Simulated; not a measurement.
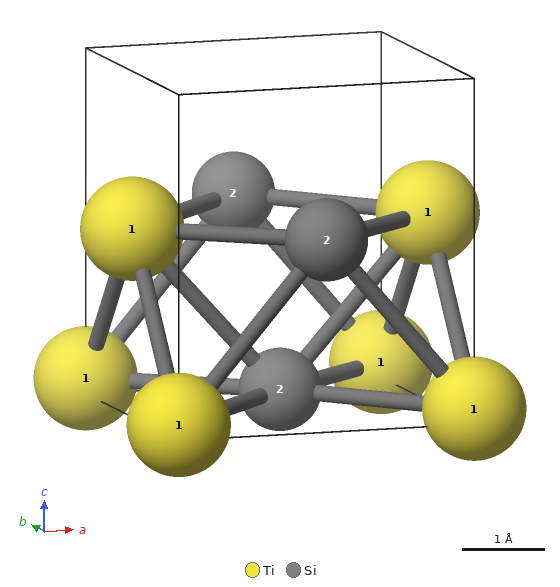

The starting point is a symmetric starting cell of TiSi. A ball-and-stick model of the conventional cell (2 times the calculation's cell), seen slightly off an axis. Lengths and directions refer to the drawn axes.

Method: DFT PBEsol, scalar-relativistic, plane waves, PAW. Settings: plane-wave cutoff 420 eV; k-point mesh 12 × 16 × 16; occupations gaussian; smearing width 0.1 eV; no spin polarisation.

Now this is done to it. The cell is strained by +1.0 % along c, −3.4 % along b, −6.6 % along a (volume −9.0 %) and atoms are displaced by 0.06 Å relative to the cell: Si2 0.06 Å along +c, Ti1 0.06 Å along −c. No relaxation follows. The starting cell wasn't computed here and needn't be at equilibrium, so the pressure needn't be due to the change alone.

> Predict the response.

Among the bonded contacts that change: Si–Ti 2.823 → 2.664 Å, Si–Ti 2.622 → 2.494 Å, Si–Ti 2.899 → 2.930 Å, Ti–Ti 2.800 → 2.776 Å. The space group stays Amm2 (No. 38). The pressure is 13.6 GPa (not all of it need come from the change, since the unchanged cell can be under pressure at this level too). The principal stresses (compression positive) are 21.1 GPa along a, 15.0 GPa along b, 4.8 GPa along c. The largest forces, 0.25 eV/Å, act on Ti1 and Si2; on Ti1 it points along +c. The forces point straight back along the displacements (cosine −1.00).

The changed structure in the same view:

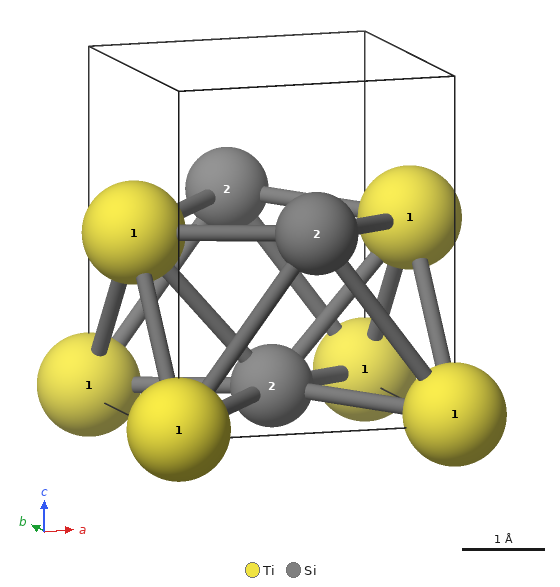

The PBEsol single point behind this (2 atoms in its input) took 7.6 s of wall time on one thread (processor not recorded). The command was `dft run input.yaml --threads 1 --pin off --max-ram 1331MiB --backend cpu --events-out ev --progress --plain --runs-dir out`. The program was a development build.
